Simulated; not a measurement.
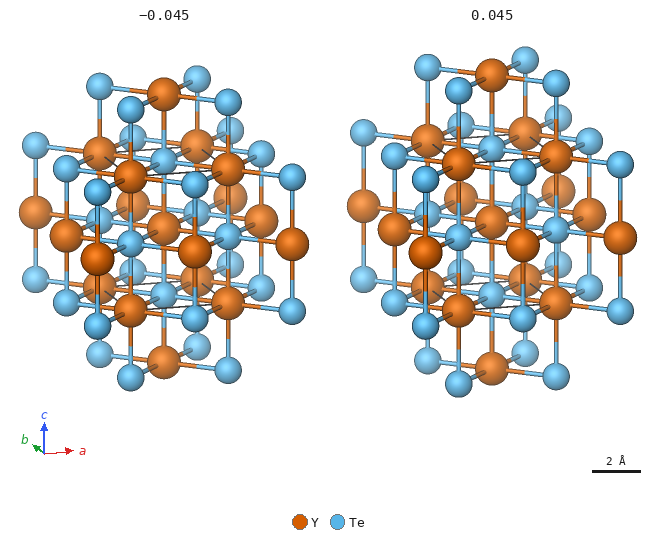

Solid YTe (set up in Fm-3m), under strain along c alone (the other axes held, atoms fixed by symmetry), with energies (extrapolated to zero smearing) counted from the relaxed crystal, which is the row at zero; the cubic crystal is set up in a tetragonal cell with a = a(cubic)/√2 and c = a(cubic). The picture shows the first and the last member. Style: ball-and-stick. Shown: the cell of the calculation, slightly off an axis.

Computed with an electronic-structure code: DFT PBEsol, scalar-relativistic, plane waves, PAW. Settings: plane-wave cutoff 420 eV; k-point mesh 12 × 12 × 10; occupations gaussian; smearing width 0.1 eV; no spin polarisation.

```tsv
strain	energy (meV/atom)	a (Å)	c (Å)
−0.045	37.98	4.299	5.806
−0.03	15.52	4.299	5.897
−0.015	3.39	4.299	5.988
0.0	0.00	4.299	6.080
0.015	?	?	?
0.03	13.39	4.299	6.262
0.045	27.54	4.299	6.353
```

> One row is withheld. What does the calculation give there?

A parabola through three neighbouring rows (−0.015, 0.0, 0.03) gives, with Lagrange weights, (−0.3333)(3.39) + (1.0000)(0.00) + (0.3333)(13.39) = 3.33 meV/atom. The calculation gives 3.82 meV/atom (a = 4.299 Å, c = 6.171 Å). The estimate is 0.49 meV/atom too low. From the first member to the last: Te–Y 2.903 → 3.177 Å.

The whole series:

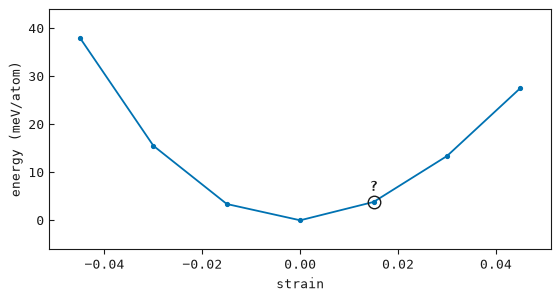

Whether another phase lies lower wasn't checked.

Cost: 7 of the runs behind this (PBEsol single point; inputs of 4 atoms) took 8.5 to 13 s of wall time each (median 9.6 s), on one thread of AMD EPYC 9R45 (Zen 5). Launch command: `dft run input.yaml --threads 1 --pin off --max-ram 2560MiB --backend cpu --events-out ev --progress --plain --runs-dir out`. The hosts were shared with other jobs. The program was a development build.
